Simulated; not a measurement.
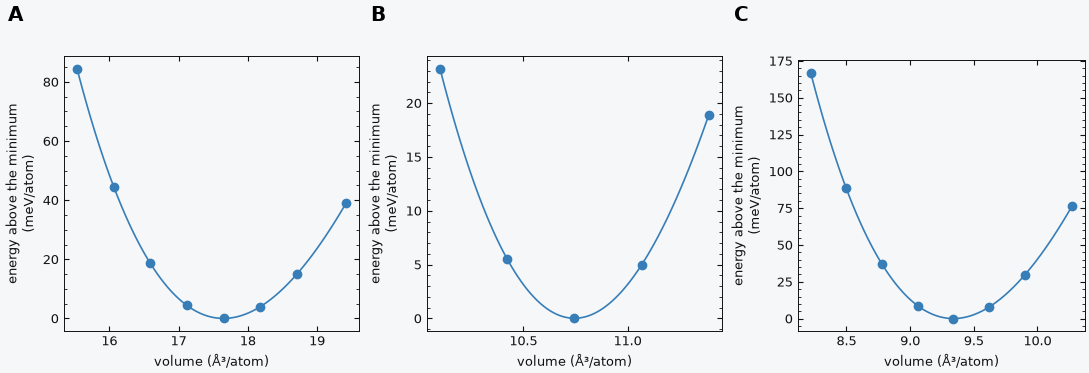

Each panel shows the energy above the minimum against volume for one of these solids: BaNi₂P₂, I4/mmm (No. 139); Cr₂N, P-31m (No. 162); MgScAlO₄, R3m (No. 160).

How it was computed, with an electronic-structure code: third-order Birch-Murnaghan fit to density functional energies at scaled volumes of the given relaxed cell, shape and atoms relaxed at each volume (as far as symmetry leaves them free); energies count from the fitted minimum; plane waves with PAW datasets, Γ-centred k mesh. Level: PBEsol, no spin polarisation.

Q: Match the panels to the solids.

A: A is BaNi₂P₂ (energy above the minimum from 0.0 meV/atom to 84.5 meV/atom, V0 17.65 Å³/atom, B0 84.1 GPa); B is MgScAlO₄ (energy above the minimum from 0.0 meV/atom to 23.2 meV/atom, V0 10.74 Å³/atom, B0 173 GPa); C is Cr₂N (energy above the minimum from 0.0 meV/atom to 167.1 meV/atom, V0 9.339 Å³/atom, B0 314 GPa).

For BaNi₂P₂, limits of the calculation: no spin polarisation, a magnetic state may lie lower.

For Cr₂N, limits of the calculation: no spin polarisation, a magnetic state may lie lower.

Cost: 21 of the runs behind this (inputs of 5 to 9 atoms) took 19 s to 3.4 min of wall time each (median 38 s), on 2 threads of AMD EPYC 9R45 (Zen 5) or Intel Xeon Platinum 8259CL (Skylake/Cascade Lake). The hosts were shared, so the times are rough. The program was a development build.
